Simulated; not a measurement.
# C₂₁O: geometry relaxation (part 1 of 3)

The run: geometry relaxation of C₂₁O (slab, 22 atoms in the cell). Method and program: DFT PBE, scalar-relativistic, plane waves, PAW, PAW set soft_1, no spin polarisation.

The structure derives from an entry of the Crystallography Open Database. The input holds or restrains some coordinates. Figures and captions count atoms from 1; the log counts them from 0 in places.

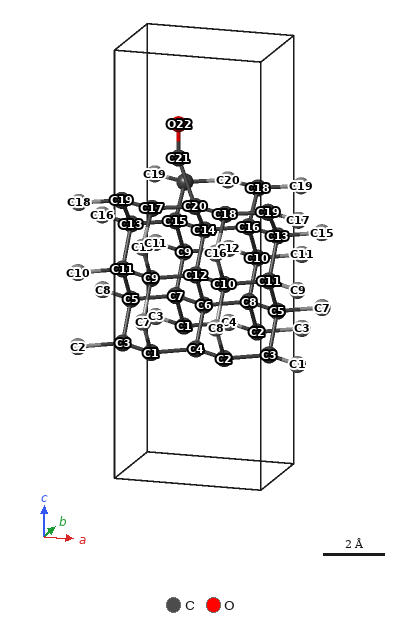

The structure as given in the input (ball-and-stick view of the cell of the calculation, with the vacuum cut short, seen slightly off an axis; neighbours outside the cell are drawn fainter; atoms are numbered from 1 in the order of the input). An atom can appear more than once, as a periodic image.

### The input
```yaml
crystal:
  lattice:
    - [5.0509324483, 0.0, 0.0]
    - [0.0, 3.5715485855, 0.0]
    - [0.0, 0.0, 21.529041219]
  atoms:
    - { symbol: C, position: [0.25, 0.0, 0.1857955475] }
    - { symbol: C, position: [0.75, 0.0, 0.1857955475] }
    - { symbol: C, position: [0.0, 0.25, 0.1857955475] }
    - { symbol: C, position: [0.5, 0.25, 0.1857955475] }
    - { symbol: C, position: [0.0, 0.5, 0.2444480949] }
    - { symbol: C, position: [0.5, 0.5, 0.2444480949] }
    - { symbol: C, position: [0.25, 0.75, 0.2444480949] }
    - { symbol: C, position: [0.75, 0.75, 0.2444480949] }
    - { symbol: C, position: [0.25, 0.00246402, 0.3028262705] }
    - { symbol: C, position: [0.75, 0.00246402, 0.3028262705] }
    - { symbol: C, position: [0.0, 0.24753598, 0.3028262705] }
    - { symbol: C, position: [0.5, 0.24753598, 0.3028262705] }
    - { symbol: C, position: [0.0, 0.5097084338, 0.3631087774] }
    - { symbol: C, position: [0.5, 0.5097084338, 0.3631087774] }
    - { symbol: C, position: [0.25, 0.7402915662, 0.3631087774] }
    - { symbol: C, position: [0.75, 0.7402915662, 0.3631087774] }
    - { symbol: C, position: [0.25, 0.0294931932, 0.4124215811] }
    - { symbol: C, position: [0.75, 0.0294931932, 0.4124215811] }
    - { symbol: C, position: [0.0, 0.2205068068, 0.4124215811] }
    - { symbol: C, position: [0.5, 0.2205068068, 0.4124215811] }
    - { symbol: C, position: [0.375, 0.2794931932, 0.4838862158] }
    - { symbol: O, position: [0.375, 0.2794931932, 0.5373024357] }
basis:
  ecutwfc: 420
kpoints:
  mp_grid: { grid: [5, 8, 1] }
hamiltonian:
  xc: pbe
  pseudopotentials: { kind: paw, paw: { folder: soft_1 } }
scf:
  occupations: { method: gaussian, width: 0.05 }
output:
  forces: true
  eigenvalues: true
  write_density: true
  write_potential: true
  elf: true
  volumetric_format: npy
relax:
  adjacent_minimum: "off"
  f_tol: 0.025
  max_steps: 16
  constraints:
    - { sites: [0, 1, 2, 3, 4, 5, 6, 7, 8, 9, 10, 11, 12, 13, 14, 15, 16, 17, 18, 19] }
    - { sites: [20, 21], fix: xy }
efield:
  axis: 3
  dipole_correction: true
  ramp_width: 0.04
```

Hardware: 2 threads of Arm Neoverse N1, 98 GiB of memory available, shared host.

Command:
```bash
dft run input.yaml --threads 2 --pin off --max-ram 6144MiB --backend cpu --events-out ev --progress --plain --runs-dir out
```

### Log
```
Engine: dft, aarch64-unknown-linux-gnu
Pseudopotentials: kind: paw
Pseudopotential: C, paw, valence charge 4, recommended cutoff 420 eV (normal), [file]
Pseudopotential: O, paw, valence charge 6, recommended cutoff 420 eV (normal), [file]
Functional definition: PBE
  parameter kappa = 0.804
  parameter beta = 0.06672455060314922
  exchange = pbe_x(kappa = kappa, mu = beta*pi^2/3)
  correlation = pbe_c(beta = beta)
Crystal: 22 atoms, lattice volume = 388.376 Å³
Basis set: ecut = 420 eV, 7573 PW (Γ), exchange–correlation on 72×48×288 points (8 copies of the dense FFT grid, shifted against one another)
Bands: 67, of which v1, the nominal top of the filled ones, is band 45 counted from 1 (44 counted from 0)
Symmetry: 1 space group operations
Space group: P1 (ITA 1), of the structure as read, at distance tolerance 7.3e-5 Å
k-points: 21 of 40 (time reversal used)
Non-local potential: C, projectors of the file, l = 0: 2, l = 1: 2, l = 2: 1
Non-local potential: O, projectors of the file, l = 0: 2, l = 1: 2, l = 2: 1
PAW form: soft (Blöchl's): semilocal exchange-correlation on the pseudo side does not see the compensation charge
PAW one-centre angular grid: C, 110 points (default); XC on 64 Gauss nodes
PAW one-centre angular grid: O, 110 points (default); XC on 64 Gauss nodes
Initial density: superposition of atomic densities (neutral atoms: chi_scale 0, normalization atom)
Initial wavefunctions: pseudopotential atomic-orbital guess
Functional: x = pbe(κ = 0.804, μ = 0.2195149727645171), c = pbe(β = 0.06672455060314922)
SCF iter   1: F=—  HF=-5826.109395 eV  |F-HF|=—  |Δ(HF+E_count)|=         —  Δρ=8.01e-2  dr2=2.28e1  ethr=3.10e-3  p=0.000 e·Å  D=7.18e-8 V/Å  ΔV_dip=-0.00 eV  dr2_dipole=3.03e-1  V_vac-E_F(+/−)=8.24/8.24 eV  ⟨swp⟩=7.4  Hψ=8545  notcnv=0  defer=182
efield: sawtooth ramp at fractional position 0.8415 (placed from the atoms, in the widest stretch of the axis that holds none; the zero of the levels goes with the place), width 0.0400; the density the first Hamiltonian is built on has a dipole p = 0.000 e·Å; the dipole correction subtracts the counter field D = 7.18e-8 V/Å, which shifts the + side's vacuum level by -0.00 eV against the − side's; the planar-averaged density in the ramp window peaks in size at 6.5e-7 e/Å³
preconditioner: auto → LDOS  [metal: Δε(μ)=0.016 eV  Ē_g=15.738 eV  σ=0.050 eV  W_gap=0.18  n_scr=54 (ndim 8)  ℏωp=17.9 eV  f_vac=0.560  D(μ)=5.22/eV (n_scr^D=24)  β→1.0]
SCF iter   2: F=—  HF=-5819.635834 eV  |F-HF|=—  |Δ(HF+E_count)|=    6.47e0  Δρ=3.43e-2  dr2=4.75e0  ethr=3.10e-3  p=0.146 e·Å  D=6.80e-2 V/Å  ΔV_dip=-1.46 eV  dr2_dipole=4.21e-1  V_vac-E_F(+/−)=4.74/6.20 eV  ⟨swp⟩=4.6  Hψ=3538  notcnv=0  defer=354
SCF iter   3: F=—  HF=-5818.881861 eV  |F-HF|=—  |Δ(HF+E_count)|=   7.54e-1  Δρ=9.02e-3  dr2=6.42e-1  ethr=3.10e-3  p=0.057 e·Å  D=2.64e-2 V/Å  ΔV_dip=-0.57 eV  dr2_dipole=1.10e-1  V_vac-E_F(+/−)=5.85/6.42 eV  ⟨swp⟩=3.7  Hψ=2614  notcnv=0  defer=356
SCF iter   4: F=—  HF=-5818.804717 eV  |F-HF|=—  |Δ(HF+E_count)|=   7.71e-2  Δρ=2.08e-3  dr2=4.17e-2  ethr=7.13e-4  p=0.057 e·Å  D=2.63e-2 V/Å  ΔV_dip=-0.57 eV  dr2_dipole=1.30e-3  V_vac-E_F(+/−)=5.71/6.28 eV  ⟨swp⟩=2.7  Hψ=2361  notcnv=0  defer=352
SCF iter   5: F=—  HF=-5818.800662 eV  |F-HF|=—  |Δ(HF+E_count)|=   4.05e-3  Δρ=9.22e-4  dr2=4.64e-3  ethr=4.63e-5  p=0.059 e·Å  D=2.76e-2 V/Å  ΔV_dip=-0.59 eV  dr2_dipole=3.30e-8  V_vac-E_F(+/−)=5.55/6.14 eV  ⟨swp⟩=2.2  Hψ=2121  notcnv=0  defer=352
SCF iter   6: F=—  HF=-5818.800728 eV  |F-HF|=—  |Δ(HF+E_count)|=   6.60e-5  Δρ=3.49e-4  dr2=9.22e-4  ethr=5.15e-6  p=0.055 e·Å  D=2.58e-2 V/Å  ΔV_dip=-0.56 eV  dr2_dipole=8.15e-5  V_vac-E_F(+/−)=5.53/6.09 eV  ⟨swp⟩=2.0  Hψ=2147  notcnv=0  defer=352
SCF iter   7: F=—  HF=-5818.800678 eV  |F-HF|=—  |Δ(HF+E_count)|=   5.06e-5  Δρ=1.07e-4  dr2=1.27e-4  ethr=1.02e-6  p=0.054 e·Å  D=2.50e-2 V/Å  ΔV_dip=-0.54 eV  dr2_dipole=1.51e-5  V_vac-E_F(+/−)=5.53/6.07 eV  ⟨swp⟩=2.0  Hψ=1945  notcnv=0  defer=352
SCF iter   8: F=—  HF=-5818.800693 eV  |F-HF|=—  |Δ(HF+E_count)|=   1.46e-5  Δρ=5.09e-5  dr2=1.70e-5  ethr=1.41e-7  p=0.052 e·Å  D=2.44e-2 V/Å  ΔV_dip=-0.53 eV  dr2_dipole=1.16e-6  V_vac-E_F(+/−)=5.53/6.05 eV  ⟨swp⟩=2.0  Hψ=1927  notcnv=0  defer=352
SCF iter   9: F=-5818.800695 eV  HF=-5818.800694 eV  |F-HF|=9.55e-7  |Δ(HF+E_count)|=   1.62e-6  Δρ=1.23e-5  dr2=8.29e-7  ethr=1.74e-8  p=0.052 e·Å  D=2.43e-2 V/Å  ΔV_dip=-0.52 eV  dr2_dipole=1.46e-8  V_vac-E_F(+/−)=5.53/6.05 eV  ⟨swp⟩=38.1  Hψ=21406  notcnv=0
SCF 1 converged in 9 iterations: F = -5818.800695 eV  dr2 = 8.29e-7
  greatest PAW one-centre occupation: 0.889 electrons in one spin orbital (limit 2), on the O atom at site 21 (counted from 0), in its partial waves of l = 0
relax step   1: F+E_penalty+E_count = -5818.80069511 eV  Δ(F+E_penalty+E_count) = +0.000e0 eV  max|allowed force component| = 3.243e0 eV/Å  Δτ_max = 0.0000 Å  (9 SCF iters, dr2 threshold 1.56e-5 eV, accepted)
Initial density: handed on by an earlier stage of this run
Initial wavefunctions: those handed on with the density
iter 1 solved again at ethr=1.42e-4 eV; its pass at ethr=3.10e-3 eV (dr2=1.28e-1 eV) is discarded
SCF iter   1: F=—  HF=-5818.904465 eV  |F-HF|=—  |Δ(HF+E_count)|=         —  Δρ=4.59e-3  dr2=1.30e-1  ethr=1.42e-4  p=0.052 e·Å  D=2.43e-2 V/Å  ΔV_dip=-0.52 eV  dr2_dipole=5.42e-2  V_vac-E_F(+/−)=5.55/6.07 eV  ⟨swp⟩=2.0  Hψ=5120  notcnv=0  defer=314
efield: sawtooth ramp at fractional position 0.8415 (handed on by an earlier solve), width 0.0400; the density the first Hamiltonian is built on has a dipole p = 0.052 e·Å; the dipole correction subtracts the counter field D = 2.43e-2 V/Å, which shifts the + side's vacuum level by -0.52 eV against the − side's; the planar-averaged density in the ramp window peaks in size at 7.2e-7 e/Å³
preconditioner: auto → LDOS  [metal: Δε(μ)=0.016 eV  Ē_g=15.075 eV  σ=0.050 eV  W_gap=0.18  n_scr=54 (ndim 8)  ℏωp=17.9 eV  f_vac=0.572  D(μ)=6.27/eV (n_scr^D=28)  β→1.0]
SCF iter   2: F=—  HF=-5818.896169 eV  |F-HF|=—  |Δ(HF+E_count)|=   8.30e-3  Δρ=1.55e-3  dr2=1.09e-2  ethr=1.42e-4  p=0.030 e·Å  D=1.41e-2 V/Å  ΔV_dip=-0.30 eV  dr2_dipole=1.20e-3  V_vac-E_F(+/−)=5.74/6.04 eV  ⟨swp⟩=2.4  Hψ=2116  notcnv=0  defer=314
SCF iter   3: F=—  HF=-5818.895247 eV  |F-HF|=—  |Δ(HF+E_count)|=   9.22e-4  Δρ=4.55e-4  dr2=9.82e-4  ethr=1.21e-5  p=0.034 e·Å  D=1.59e-2 V/Å  ΔV_dip=-0.34 eV  dr2_dipole=1.91e-4  V_vac-E_F(+/−)=5.71/6.05 eV  ⟨swp⟩=2.0  Hψ=2284  notcnv=0  defer=329
SCF iter   4: F=-5818.895172 eV  HF=-5818.895174 eV  |F-HF|=1.95e-6  |Δ(HF+E_count)|=   7.23e-5  Δρ=9.56e-5  dr2=4.15e-5  ethr=1.11e-7  p=0.033 e·Å  D=1.54e-2 V/Å  ΔV_dip=-0.33 eV  dr2_dipole=4.17e-6  V_vac-E_F(+/−)=5.71/6.05 eV  ⟨swp⟩=26.2  Hψ=18423  notcnv=0
SCF 2 converged in 4 iterations: F = -5818.895172 eV  dr2 = 4.15e-5
  greatest PAW one-centre occupation: 0.887 electrons in one spin orbital (limit 2), on the O atom at site 21 (counted from 0), in its partial waves of l = 0
relax step   2: F+E_penalty+E_count = -5818.89517235 eV  Δ(F+E_penalty+E_count) = -9.448e-2 eV  max|allowed force component| = 1.894e0 eV/Å  Δτ_max = 0.0508 Å  (4 SCF iters, dr2 threshold 1.00e-4 eV, accepted)
iter 1 solved again at ethr=8.72e-4 eV; its pass at ethr=3.10e-3 eV (dr2=7.85e-1 eV) is discarded
SCF iter   1: F=—  HF=-5819.053564 eV  |F-HF|=—  |Δ(HF+E_count)|=         —  Δρ=1.66e-2  dr2=7.99e-1  ethr=8.72e-4  p=0.033 e·Å  D=1.54e-2 V/Å  ΔV_dip=-0.33 eV  dr2_dipole=1.88e-1  V_vac-E_F(+/−)=5.74/6.07 eV  ⟨swp⟩=1.2  Hψ=6412  notcnv=0  defer=306
efield: sawtooth ramp at fractional position 0.8415 (handed on by an earlier solve), width 0.0400; the density the first Hamiltonian is built on has a dipole p = 0.033 e·Å; the dipole correction subtracts the counter field D = 1.54e-2 V/Å, which shifts the + side's vacuum level by -0.33 eV against the − side's; the planar-averaged density in the ramp window peaks in size at 6.6e-7 e/Å³
preconditioner: auto → LDOS  [metal: Δε(μ)=0.007 eV  Ē_g=15.248 eV  σ=0.050 eV  W_gap=0.08  n_scr=54 (ndim 8)  ℏωp=17.9 eV  f_vac=0.577  D(μ)=5.55/eV (n_scr^D=24)  β→1.0]
SCF iter   2: F=—  HF=-5818.989856 eV  |F-HF|=—  |Δ(HF+E_count)|=   6.37e-2  Δρ=6.69e-3  dr2=2.15e-1  ethr=8.72e-4  p=-0.006 e·Å  D=-2.92e-3 V/Å  ΔV_dip=0.06 eV  dr2_dipole=2.16e-3  V_vac-E_F(+/−)=6.10/6.04 eV  ⟨swp⟩=3.1  Hψ=2143  notcnv=0  defer=306
SCF iter   3: F=—  HF=-5818.952351 eV  |F-HF|=—  |Δ(HF+E_count)|=   3.75e-2  Δρ=4.04e-3  dr2=7.36e-2  ethr=2.39e-4  p=-0.017 e·Å  D=-7.81e-3 V/Å  ΔV_dip=0.17 eV  dr2_dipole=4.70e-3  V_vac-E_F(+/−)=6.20/6.03 eV  ⟨swp⟩=3.1  Hψ=2762  notcnv=0  defer=364
SCF iter   4: F=—  HF=-5818.938583 eV  |F-HF|=—  |Δ(HF+E_count)|=   1.38e-2  Δρ=4.48e-4  dr2=7.90e-4  ethr=8.18e-5  p=-0.008 e·Å  D=-3.55e-3 V/Å  ΔV_dip=0.08 eV  dr2_dipole=7.52e-5  V_vac-E_F(+/−)=6.11/6.03 eV  ⟨swp⟩=2.1  Hψ=2088  notcnv=0  defer=364
SCF iter   5: F=—  HF=-5818.938510 eV  |F-HF|=—  |Δ(HF+E_count)|=   7.34e-5  Δρ=1.31e-4  dr2=8.24e-5  ethr=1.11e-7  p=-0.009 e·Å  D=-3.99e-3 V/Å  ΔV_dip=0.09 eV  dr2_dipole=2.19e-6  V_vac-E_F(+/−)=6.12/6.03 eV  ⟨swp⟩=29.0  Hψ=19358  notcnv=0
SCF iter   6: F=-5818.938529 eV  HF=-5818.938536 eV  |F-HF|=7.08e-6  |Δ(HF+E_count)|=   2.64e-5  Δρ=5.18e-5  dr2=1.70e-5  ethr=9.15e-8  p=-0.009 e·Å  D=-4.08e-3 V/Å  ΔV_dip=0.09 eV  dr2_dipole=2.70e-6  V_vac-E_F(+/−)=6.12/6.03 eV  ⟨swp⟩=22.5  Hψ=17114  notcnv=0
SCF 3 converged in 6 iterations: F = -5818.938529 eV  dr2 = 1.70e-5
  greatest PAW one-centre occupation: 0.886 electrons in one spin orbital (limit 2), on the O atom at site 21 (counted from 0), in its partial waves of l = 0
relax step   3: F+E_penalty+E_count = -5818.93852919 eV  Δ(F+E_penalty+E_count) = -4.336e-2 eV  max|allowed force component| = 1.189e0 eV/Å  Δτ_max = 0.1948 Å  (6 SCF iters, dr2 threshold 1.00e-4 eV, accepted)
SCF iter   1: F=—  HF=-5819.029568 eV  |F-HF|=—  |Δ(HF+E_count)|=         —  Δρ=7.56e-3  dr2=1.96e-1  ethr=1.71e-3  p=-0.009 e·Å  D=-4.08e-3 V/Å  ΔV_dip=0.09 eV  dr2_dipole=4.80e-2  V_vac-E_F(+/−)=6.11/6.02 eV  ⟨swp⟩=4.6  Hψ=3758  notcnv=0  defer=242
efield: sawtooth ramp at fractional position 0.8415 (handed on by an earlier solve), width 0.0400; the density the first Hamiltonian is built on has a dipole p = -0.009 e·Å; the dipole correction subtracts the counter field D = -4.08e-3 V/Å, which shifts the + side's vacuum level by +0.09 eV against the − side's; the planar-averaged density in the ramp window peaks in size at 5.6e-7 e/Å³
preconditioner: auto → LDOS  [metal: Δε(μ)=0.044 eV  Ē_g=15.193 eV  σ=0.050 eV  W_gap=0.46  n_scr=54 (ndim 8)  ℏωp=17.9 eV  f_vac=0.574  D(μ)=5.52/eV (n_scr^D=24)  β→1.0]
SCF iter   2: F=—  HF=-5819.003268 eV  |F-HF|=—  |Δ(HF+E_count)|=   2.63e-2  Δρ=2.38e-3  dr2=2.32e-2  ethr=2.17e-4  p=-0.005 e·Å  D=-2.38e-3 V/Å  ΔV_dip=0.05 eV  dr2_dipole=1.93e-3  V_vac-E_F(+/−)=6.08/6.03 eV  ⟨swp⟩=3.1  Hψ=2725  notcnv=0  defer=362
SCF iter   3: F=—  HF=-5819.001173 eV  |F-HF|=—  |Δ(HF+E_count)|=   2.09e-3  Δρ=1.50e-3  dr2=8.76e-3  ethr=2.58e-5  p=0.006 e·Å  D=2.81e-3 V/Å  ΔV_dip=-0.06 eV  dr2_dipole=2.58e-4  V_vac-E_F(+/−)=5.97/6.03 eV  ⟨swp⟩=2.4  Hψ=2096  notcnv=0  defer=362
SCF iter   4: F=—  HF=-5818.999461 eV  |F-HF|=—  |Δ(HF+E_count)|=   1.71e-3  Δρ=2.59e-4  dr2=3.56e-4  ethr=9.73e-6  p=0.005 e·Å  D=2.36e-3 V/Å  ΔV_dip=-0.05 eV  dr2_dipole=4.50e-5  V_vac-E_F(+/−)=5.98/6.03 eV  ⟨swp⟩=2.0  Hψ=1948  notcnv=0  defer=360
SCF iter   5: F=-5818.999410 eV  HF=-5818.999413 eV  |F-HF|=3.47e-6  |Δ(HF+E_count)|=   4.80e-5  Δρ=6.17e-5  dr2=1.43e-5  ethr=1.11e-7  p=0.004 e·Å  D=1.82e-3 V/Å  ΔV_dip=-0.04 eV  dr2_dipole=1.95e-6  V_vac-E_F(+/−)=6.00/6.03 eV  ⟨swp⟩=26.1  Hψ=18221  notcnv=0
SCF 4 converged in 5 iterations: F = -5818.999410 eV  dr2 = 1.43e-5
relax step   4: F+E_penalty+E_count = -5818.99941003 eV  Δ(F+E_penalty+E_count) = -6.088e-2 eV  max|allowed force component| = 1.049e-1 eV/Å  Δτ_max = 0.0850 Å  (5 SCF iters, dr2 threshold 1.00e-4 eV, accepted)
```

The PBE relaxation behind this (22 atoms in its input) took 6.5 min of wall time on 2 threads of Arm Neoverse N1. The machine was shared, and the program was a development build.
